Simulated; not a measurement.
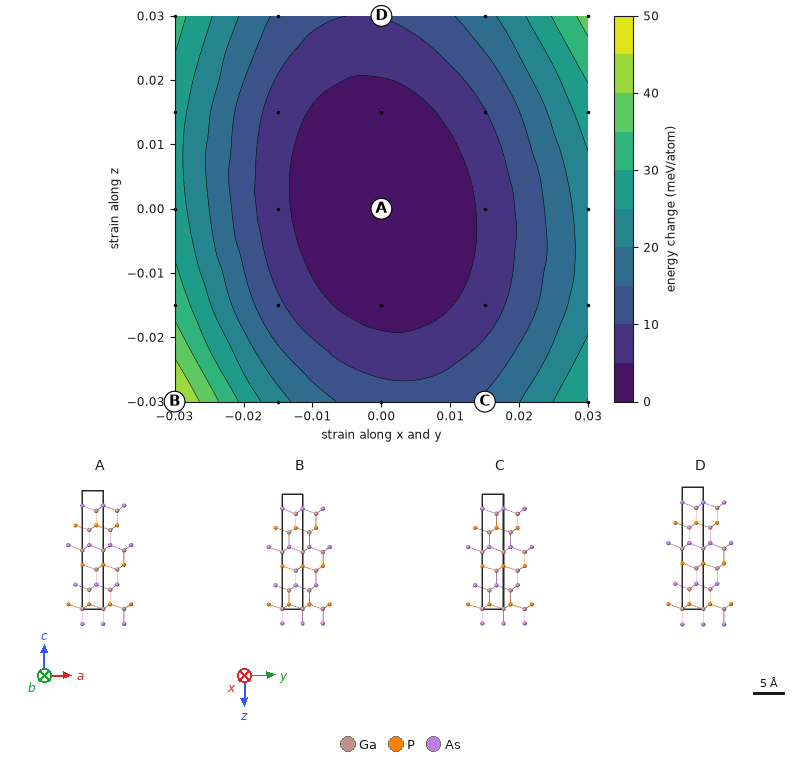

A scan of crystalline Ga₂AsP (R3m): the cell is strained equally along x and y and separately along z, with the atoms kept at their fractional coordinates. x, y and z are the Cartesian axes of the input. The map is interpolated between the computed points (dots). The lettered frames are marked on it. The picture is a ball-and-stick view of the conventional cell (3 times the calculation's cell), repeated 2 × 2 × 1 with one cell outlined, seen along the b axis. Lengths and directions refer to the drawn axes.

Level of theory: DFT PBEsol, scalar-relativistic, plane waves, PAW. Settings: plane-wave cutoff 420 eV; k-point mesh 12 × 12 × 12; occupations gaussian; smearing width 0.05 eV; no spin polarisation. Energies (free energies at the smearing named) are counted from the relaxed crystal.

Describe the energy landscape.

In pairs of (strain along x and y; strain along z): the lowest computed point lies at (0.000, 0.000) (0.0 meV/atom), the highest at (−0.030, −0.030) (46.2 meV/atom). The valley is tilted: raising the in-plane strain is made harder by raising the strain along z (cross term 0.15 of the geometric mean of the two curvatures). Over the ranges scanned the energy rises more along the first axis, the in-plane strain. The pressure runs from −5.5 GPa at (0.030, 0.030) to 8.6 GPa at (−0.030, −0.030). The frames lie at A (0.000, 0.000): 0.0 meV/atom, B (−0.030, −0.030): 46.2 meV/atom, C (0.015, −0.030): 15.8 meV/atom, D (0.000, 0.030): 10.2 meV/atom.

Timing: 25 of the runs behind this (PBEsol single point; inputs of 4 atoms) took 8.4 to 54 s of wall time each (median 11 s), on 1 to 2 threads of Intel Xeon 6975P-C (Granite Rapids) or Intel Xeon Platinum 8259CL (Skylake/Cascade Lake). Launch command of the longest: `dft run input.yaml --threads 1 --pin off --max-ram 2560MiB --backend cpu --events-out ev --progress --plain --runs-dir out`. The hosts were shared, and the program was a development build.
